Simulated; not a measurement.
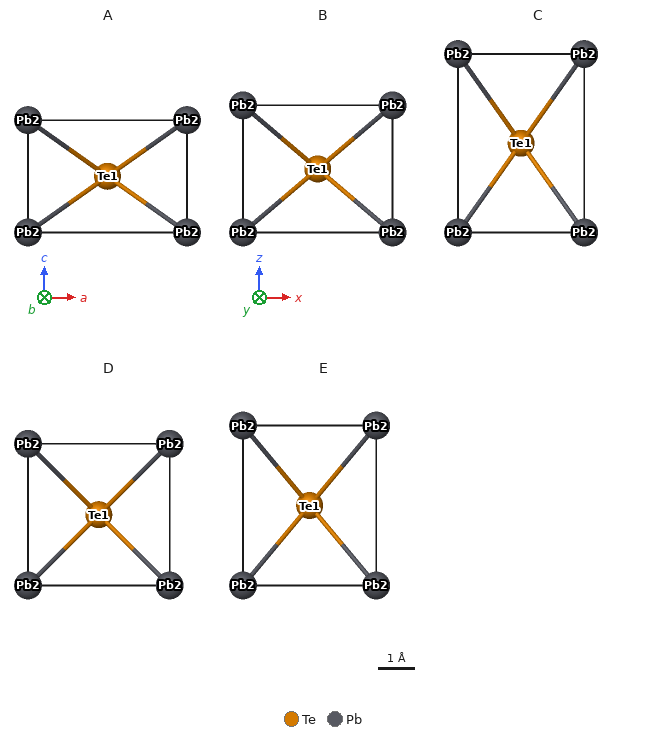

Crystalline TePb (Pm-3m): the ratio of the cell's length along z to its lengths across, counted as 1 for the reference, is changed at fixed volume (a tetragonal or Bain path), with the atoms kept at their fractional coordinates. x, y and z are the Cartesian axes of the input. The picture is a ball-and-stick view of the cell of the calculation, seen along the b axis.

All numbers below come from DFT PBE+D3(BJ), scalar-relativistic, plane waves, PAW. Set-up: plane-wave cutoff 420 eV; k-point mesh 14 × 14 × 14; occupations gaussian; smearing width 0.15 eV; no spin polarisation. Energies (free energies at the smearing named) are counted from the cell as listed in its source, which wasn't relaxed.

### Order these geometries by energy, lowest first.

Lowest first: D (the relative ratio 1.00, 0.0 meV/atom), B (the relative ratio 0.85, 29.7 meV/atom), E (the relative ratio 1.20, 72.7 meV/atom), A (the relative ratio 0.707, 156.6 meV/atom), C (the relative ratio 1.414, 222.6 meV/atom). Over the whole scan: of the computed points the lowest is at the relative ratio 1.00, 0.0 meV/atom. The end points stand at 156.6 meV/atom (0.707) and 222.6 meV/atom (1.414). The unrelaxed reference is under a pressure of −1.7 GPa. The distortion takes the space group from Pm-3m to P4/mmm. At the relative ratio 1.414 the cell of the drawing goes a 4.002 → 3.566 Å, b 4.002 → 3.566 Å, c 4.002 → 5.042 Å.

Time and hardware: 8 of the runs behind this (PBE+D3(BJ) single point; inputs of 2 atoms) took 5.2 to 13 s of wall time each (median 12 s), on one thread (processor not recorded). Launch command: `dft run input.yaml --threads 1 --pin off --max-ram 1228MiB --backend cpu --events-out ev --progress --plain --runs-dir out`. The program was a development build.
